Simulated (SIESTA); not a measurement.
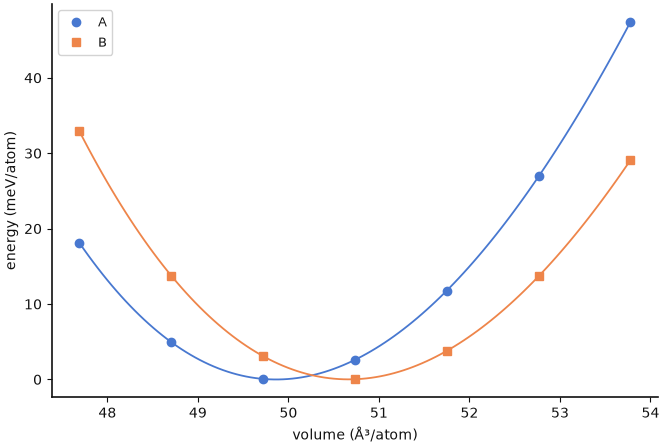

The figure compares two calculations of the energy against volume, each curve from its own zero. The first is for MoS₂, space group P-6m2 (No. 187).

The cell holds 3 atoms.

How it was computed, with SIESTA 5.4.2: DFT in numerical atomic orbitals with pseudopotentials, no spin polarisation; energies at scaled volumes of the given cell, shape and fractions fixed, counted from the fit's minimum, third-order Birch-Murnaghan fit. Level: PBEsol.

```
         setting                                                                     value
          k mesh                                                                   10×10×2
     occupations                                                               Fermi–Dirac
  smearing width                                                                   0.05 eV
      potentials  PseudoDojo 0.4 standard, converted to PSML, two zetas on semicore shells
program settings                                             basis DZP, mesh cutoff 800 Ry
```

In the second, the level changes from PBEsol to LDA.

Which of A and B is the second calculation, and what did the change do?

Answer. A. The equilibrium volume falls from 50.66 to 49.86 Å³/atom (−1.6 %) and the bulk modulus rises from 54.2 to 56.6 GPa (+4.4 %).

For both, limits of the calculation: mulliken charges mean little with such far-reaching orbitals; the atomic fractions, and in a volume scan the shape, are frozen while scaling, which makes layered, chain and framework solids too stiff.

V0 and the bulk modulus come from third-order Birch–Murnaghan fits.

Wall-clock times with 3 atoms in the input: PBEsol single point (7 runs), 39 to 42 s each; LDA single point (7 runs), 2 to 2.4 min each; PBEsol equation of state, 4.7 min; LDA equation of state, 15 min. They ran on one thread of Intel Xeon 6975P-C (Granite Rapids) or Intel Xeon at 2.5 GHz (Skylake/Cascade Lake). The times give a sense of scale, and aren't a controlled comparison. The hosts were shared with other jobs.
